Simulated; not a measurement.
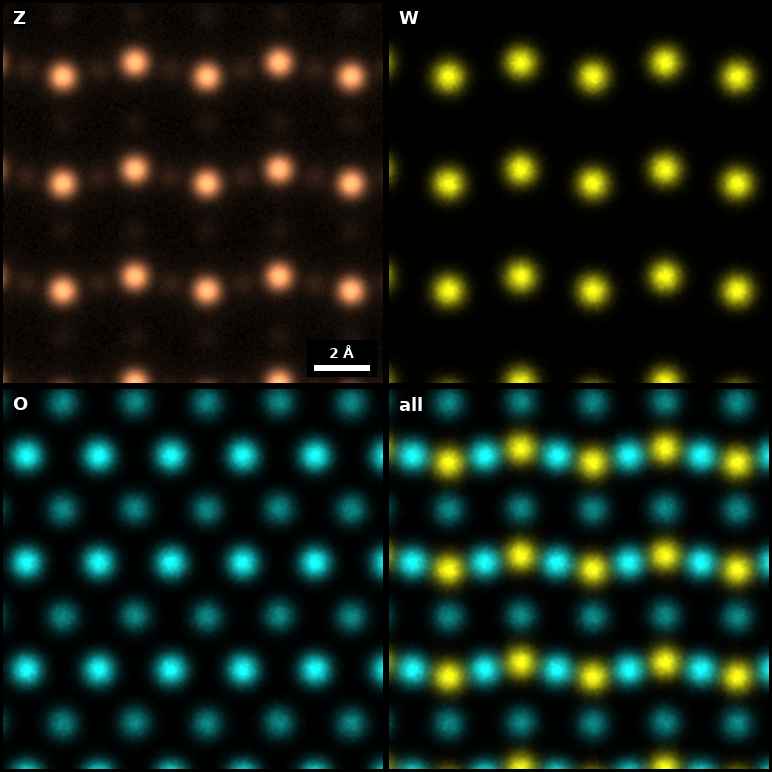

A crystal along [100]. Panel Z: Simulation: incoherent imaging, intensity Z^1.7 per atom, probe width 0.67 Å, thin sample. The probe carries 15 % of its weight in a tail 2.5 times as wide. The display is stretched by a gamma of 0.65; percentages refer to the linear signal. Shot noise was added. The other panels are simulated element maps (the number of atoms of one element along the beam, blurred by 0.9 Å, with counting noise; each on its own scale, no channelling); the last overlays them.

**Describe the distribution of the elements over the columns.**

The projected cell (3.93 × 5.30 Å, 90°) holds 6 columns: 4 of O and 2 of W. No column is shared by two of the mapped elements. The brightest columns of the Z-contrast image hold W.

The crystal is WO₃ (P4/nmm, No. 129). Structure used: the input geometry of a calculation.

Run time: the calculation behind this (8 atoms in its input) took 9.8 s of wall time on 2 threads (processor not recorded). The program was a development build.
